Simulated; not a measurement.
Start from this file.

```yaml
crystal:
  lattice:
    - [5.31587, 0.00000, 0.00000]
    - [-2.65793, 4.60368, 0.00000]
    - [0.00000, 0.00000, 4.98817]
  atoms:
    - { symbol: Nb, position: [0.00000, 0.33357, 0.75131] }
    - { symbol: Nb, position: [0.33357, 0.00000, 0.75131] }
    - { symbol: Nb, position: [0.66643, 0.66643, 0.75131] }
    - { symbol: Nb, position: [0.00000, 0.66643, 0.24869] }
    - { symbol: Nb, position: [0.66643, 0.00000, 0.24869] }
    - { symbol: Nb, position: [0.33357, 0.33357, 0.24869] }
    - { symbol: N, position: [0.66667, 0.33333, 0.50000] }
    - { symbol: N, position: [0.33333, 0.66667, 0.50000] }
    - { symbol: N, position: [0.00000, 0.00000, 0.00000] }
```

Work out the structure from the coordinates.

It has the composition Nb2N. Space group P-31m (No. 162), lattice primitive hexagonal. Counting shared atoms by their share gives 6 Nb, 3 N, or 9 atoms. The Nb atoms are each bonded to three N at 2.16 to 2.17 Å. N bonds to six Nb in an octahedral arrangement at 2.16 to 2.17 Å. Some metal-metal contacts may not be counted. The bonds build a three-dimensional framework.

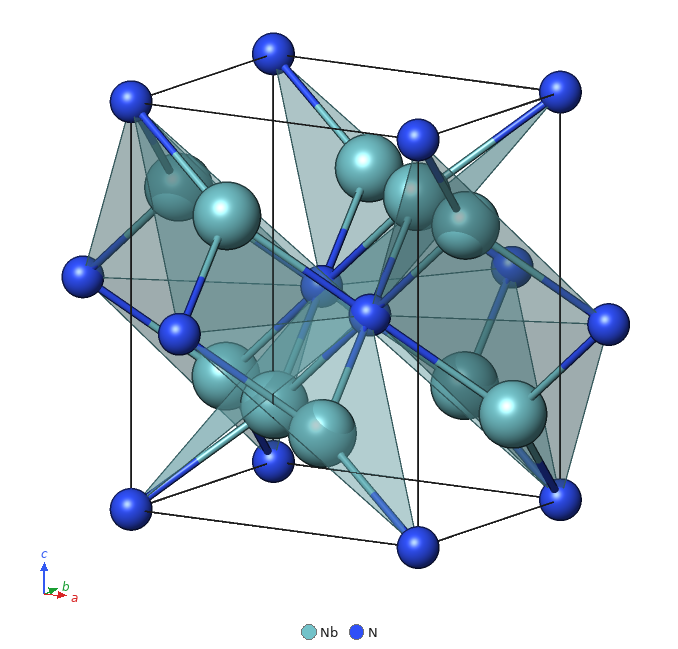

We look at a polyhedral model of the crystal slightly off an axis. One conventional unit cell is framed, with atoms on its boundary repeated. Some neighbours outside the box are added. Colours: niobium teal, nitrogen blue.

The initial geometry was a structure listed in the Materials Project. This is the structure after a relaxation with the program, DFT PBE, scalar-relativistic, plane waves, PAW.

Run time: the PBE cell relaxation behind this (9 atoms in its input) took 4.5 min on one thread of Arm Neoverse V2, with a peak memory of 0.83 GiB. Command: `dft run input.yaml --threads 1 --pin off --max-ram 2560MiB --backend cpu --events-out ev --progress --plain --runs-dir out`. The host was shared, and the program was a development build.
